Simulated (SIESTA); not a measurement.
## A series of single points on SbAs

System: SbAs (2 atoms in the cell).
Method: Kohn-Sham DFT of a periodic cell, PBE, PseudoDojo 0.4 standard, converted to PSML, no spin polarisation (SIESTA 5.4.2).

The 7 runs differ only in the geometry, by an even scaling of the cell at fixed fractional positions. The structure derives from a Materials Project entry.

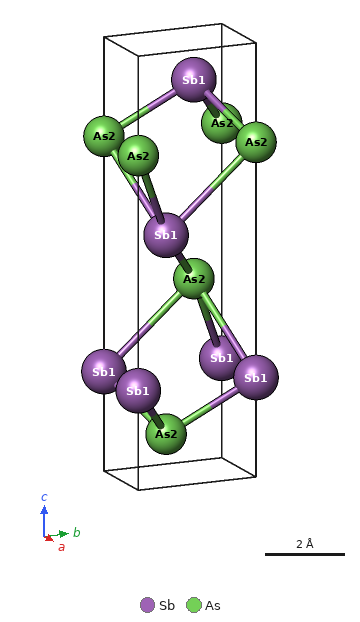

Figure 1. The structure of run 4 (ball-and-stick view of the cell 3 times as large as that of the calculation, set on its symmetry axes, seen slightly off an axis; atoms are numbered from 1 in the order of the input).

## Input file of run 4
```
SystemName                      SbAs
SystemLabel                     SbAs
NumberOfSpecies                 2
NumberOfAtoms                   2
%block ChemicalSpeciesLabel
  1  51 Sb
  2  33 As
%endblock ChemicalSpeciesLabel
%include structure.fdf

%block kgrid.MonkhorstPack
    8   0   0  0.0
    0   8   0  0.0
    0   0   8  0.0
%endblock kgrid.MonkhorstPack
XC.Functional                   GGA
XC.Authors                      PBE
PAO.BasisSize                   DZP
PAO.EnergyShift                 0.002 Ry
Mesh.Cutoff                     500 Ry
OccupationFunction              FD
ElectronicTemperature           0.05 eV
MaxSCFIterations                120
SCF.MustConverge                false
SCF.Mixer.Method                Pulay
SCF.Mixer.Weight                0.25
SCF.Mixer.History               8
SCF.DM.Tolerance                5.0e-05
SCF.H.Tolerance                 1.0e-03 eV
WriteForces                     true
Charge.Mulliken                 end
Charge.Hirshfeld                end
Charge.Voronoi                  end
SaveRho                         true
SaveElectrostaticPotential      true
```

## File structure.fdf of run 4
```
LatticeConstant                 1.0 Ang
%block LatticeVectors
     2.0327141219     1.1735880455     3.7165943000
    -2.0327141219     1.1735880455     3.7165943000
     0.0000000000    -2.3471760909     3.7165943000
%endblock LatticeVectors
AtomicCoordinatesFormat         Fractional
%block AtomicCoordinatesAndAtomicSpecies
     0.7709015900     0.7709015900     0.7709015900  1  Sb
     0.2291004100     0.2291004100     0.2291004100  2  As
%endblock AtomicCoordinatesAndAtomicSpecies
```

Command:
```bash
siesta < SbAs.fdf > SbAs.out 2>&1
```

Lattice vectors (Å) and fractional positions of run 4:
```
   2.032714    1.173588    3.716594
  -2.032714    1.173588    3.716594
   0.000000   -2.347176    3.716594
Sb  0.770902  0.770902  0.770902
As  0.229100  0.229100  0.229100
```

Run 5 has the same physical settings and fractional positions; its lattice vectors (Å) are:
```
   2.046176    1.181360    3.741208
  -2.046176    1.181360    3.741208
   0.000000   -2.362721    3.741208
```

## Results, with one run withheld

| run | volume per atom (Å³) | free energy per atom, from the lowest run given (meV) | pressure (GPa) |
| --- | --- | --- | --- |
| 1 | 25.003 | 70.02 | 8.50 |
| 2 | 25.535 | 44.98 | 6.62 |
| 3 | 26.067 | 25.86 | 4.93 |
| 4 | 26.599 | 12.15 | 3.38 |
| 5 | 27.131 | ? | ? |
| 6 | 27.663 | 0.69 | 0.79 |
| 7 | 28.194 | 0.00 | −0.35 |

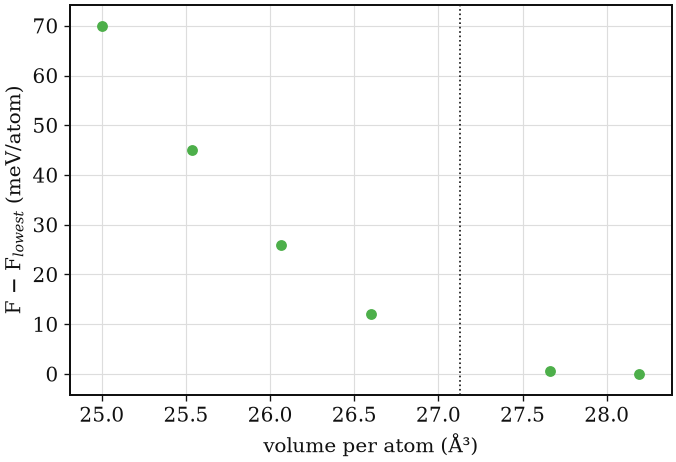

Figure 2. Free energy per atom of the runs given; the dotted line marks run 5.

Estimate the energy of run 5 from the others.

A cubic polynomial in V^(−2/3) (the Birch–Murnaghan form), fitted to the 6 runs given, misses them by at most 0.40 meV per atom. With x = V^(−2/3) − 0.11259 Å⁻², it reads F = 15.286 + 7875.7 x + 1.0378e+06 x² + 9.1554e+06 x³ (meV per atom). At run 5 it gives 4.26 meV per atom, and the run itself gives 5.26. The slope of the fit gives a pressure −dF/dV of 1.81 GPa there, and the run prints 1.99 GPa. The two needn't agree exactly: the fit is approximate, and the printed stress carries an error of its own. The fit has its minimum at 27.948 Å³ per atom, where V d²F/dV² gives 55.7 GPa. Cell shape and fractional positions are held, so this is the stiffness under even scaling; the relaxed bulk modulus wasn't computed.

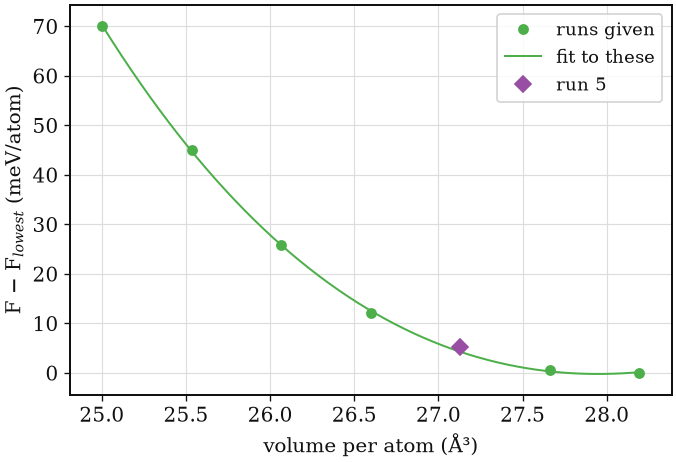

Figure 3. The fit and the withheld run.

## Some lines of the output (run 5)
```
[...]
outcell: Cell volume (Ang**3)        :     54.2611
stepf: Fermi-Dirac step function
siesta: Etot    =     -5360.300799
siesta: FreeEng =     -5360.302025
        iscf     Eharris(eV)        E_KS(eV)     FreeEng(eV)     dDmax    Ef(eV) dHmax(eV)
siesta: E_KS(eV) =            -5360.4253
siesta: E_KS - E_eggbox =     -5360.4253
siesta: Etot    =     -5360.425261
siesta: FreeEng =     -5360.426715
siesta:         Fermi =      -4.095507
siesta: Cell volume =         54.261096 Ang**3
    Orbital volume contribution        =           2.279175 eV
```

Notes: Points of doubt noted for this run: mulliken charges of long orbitals. With a small basis of atomic orbitals these values can differ much from converged plane-wave results.

Cost: 7 timed runs behind this (PBE single point; inputs of 2 atoms) took 29 to 31 s of wall time each (median 29 s), on one thread of Arm Neoverse V2. The hosts were shared with other jobs.
